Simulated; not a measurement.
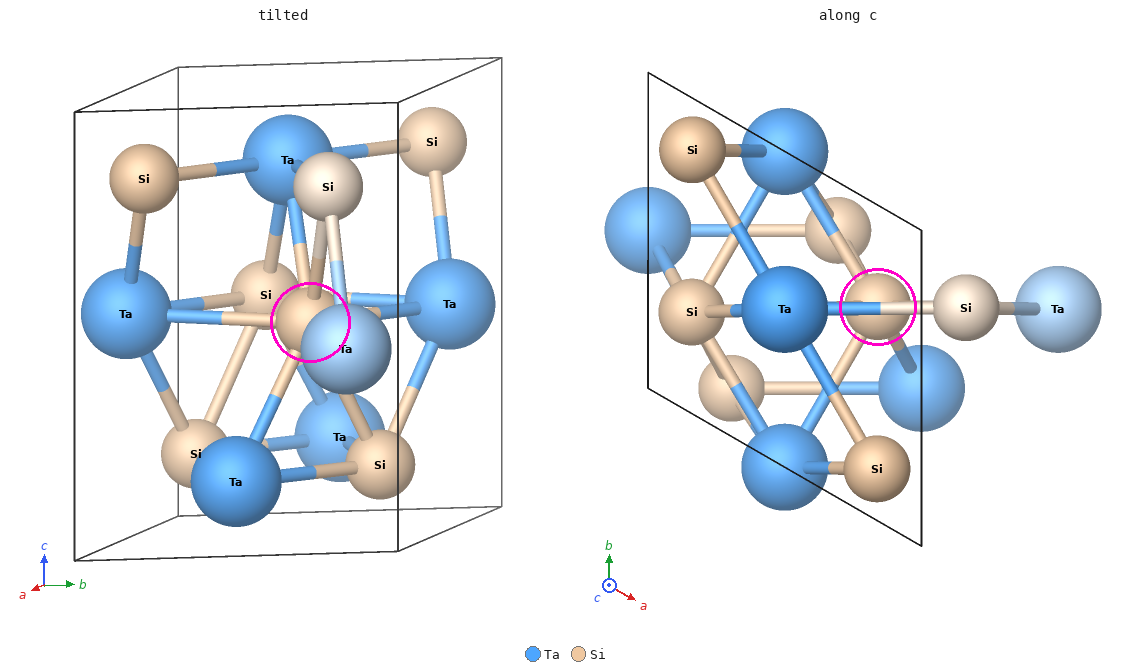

Ball-and-stick representation of a periodic structure, projected slightly off an axis and along the c axis. One unit cell is outlined, and atoms on its boundary appear in each equivalent place. The neighbours of the ringed atom that lie outside the box are added in fainter colours.

A stick is drawn for Si–Si up to 2.58 Å, Si–Ta up to 3.28 Å (cut-off distances).

### What composition does the cell have?

TaSi$_{2}$. The cell holds 3 Ta, 6 Si, counting shared atoms by their share.

### Which atom does the ring mark, and what are its neighbours?

It is a silicon atom, bonded to five Ta and two Si.

It goes back to a structure as deposited in the Crystallography Open Database. The cell was then strained or its atoms displaced on purpose. It went into a calculation with the program.

The PBE single point behind this (9 atoms in its input) took 1.9 min of wall time on 2 threads of Intel Xeon at 2.5 GHz (Skylake/Cascade Lake), with a peak memory of 1.3 GiB. The host was shared with other jobs. The program was a development build.
